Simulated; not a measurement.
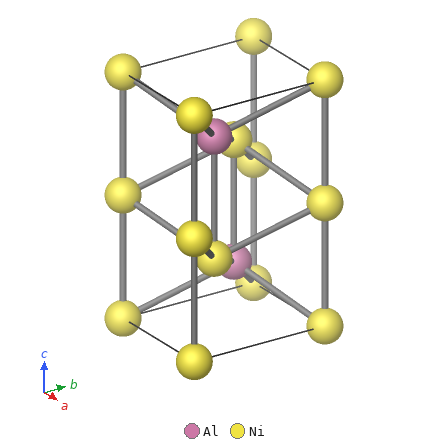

System: AlNi₂, space group P-3m1 (No. 164). The picture shows the cell.

Starting cell:
```xyz
6
Lattice="3.9749 0.0000 0.0000 -1.9874 3.4424 0.0000 0.0000 0.0000 4.9060" Properties=species:S:1:pos:R:3 pbc="T T T"
Al    0.0000    2.2949    0.9448
Al    1.9874    1.1475    3.9612
Ni    0.0000    2.2949    3.3731
Ni    1.9874    1.1475    1.5330
Ni    0.0000    0.0000    2.4530
Ni    0.0000    0.0000    0.0000
```

Displacement pattern for amplitude 1 (x, y, z for each atom, in the order of the cell):
```json
{"atom": "Al1", "x": "0.00", "y": "0.00", "z": "1.00"}
{"atom": "Al2", "x": "0.00", "y": "0.00", "z": "1.00"}
{"atom": "Ni3", "x": "0.00", "y": "0.00", "z": "-0.40"}
{"atom": "Ni4", "x": "0.00", "y": "0.00", "z": "-0.40"}
{"atom": "Ni5", "x": "0.00", "y": "0.00", "z": "-0.01"}
{"atom": "Ni6", "x": "0.00", "y": "0.00", "z": "-0.10"}
```

Computed with an electronic-structure code: a normal mode of the cell frozen into a crystal at growing amplitude, by plane-wave density functional theory with PAW datasets, free energies less that of the undisturbed cell; scalar-relativistic. Level: PBEsol, no spin polarisation.

wave cutoff 420 eV; k mesh 12×12×10; occupations Gaussian; smearing width 0.15 eV; k shift (0, 0, 0) (mesh steps); start relaxed.

The points at mode amplitude −0.09, −0.03, 0.06 and 0.12 follow from computed ones by symmetry.

What does the calculation give for the energy change and force along the mode against mode amplitude? The mode amplitude takes the values −0.120, −0.090, −0.060, −0.030, 0.000, 0.015, 0.030, 0.045, 0.060, 0.075, 0.090, 0.105, 0.120 Å.

The energy rises on both sides of the starting structure, which is therefore the lowest of these points. The energy change is 194.7 meV/cell at mode amplitude −0.120 Å and 194.7 meV/cell at 0.120 Å; the lowest computed point is at mode amplitude 0.000 Å (0.0 meV/cell). The force along the mode falls from 3.36 eV/Å at mode amplitude −0.120 Å to −3.36 eV/Å at 0.120 Å, and changes sign near 0.000 Å. The harmonic force constant k (E = k x²/2 near the start) is 26.1 eV/Å².

```
mode amplitude, largest move (Å)  energy change (meV/cell)  force along the mode (eV/Å)
                          -0.120                     194.7                         3.36
                          -0.090                     107.9                         2.44
                          -0.060                      47.4                         1.59
                          -0.030                      11.8                         0.79
                           0.000                       0.0                         0.00
                           0.015                       2.9                        -0.39
                           0.030                      11.8                        -0.79
                           0.045                      26.6                        -1.19
                           0.060                      47.4                        -1.59
                           0.075                      74.4                        -2.01
                           0.090                     107.9                        -2.44
                           0.105                     147.9                        -2.89
                           0.120                     194.7                        -3.36
```

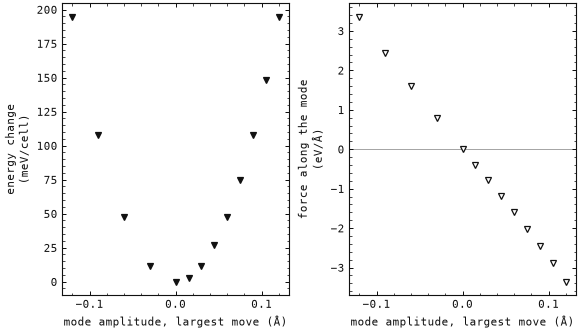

Keep in mind: no spin polarisation, a magnetic state may lie lower.

Run times: 9 of the runs behind this (PBEsol single point; inputs of 6 atoms) took 23 to 45 s of wall time each (median 42 s), on 1 to 2 threads of Arm Neoverse V2 or Intel Xeon at 2.5 GHz (Skylake/Cascade Lake). Launch command of the longest: `dft run input.yaml --threads 2 --pin off --max-ram 5120MiB --backend cpu --events-out ev --progress --plain --runs-dir out`. The hosts were shared, and the program was a development build.
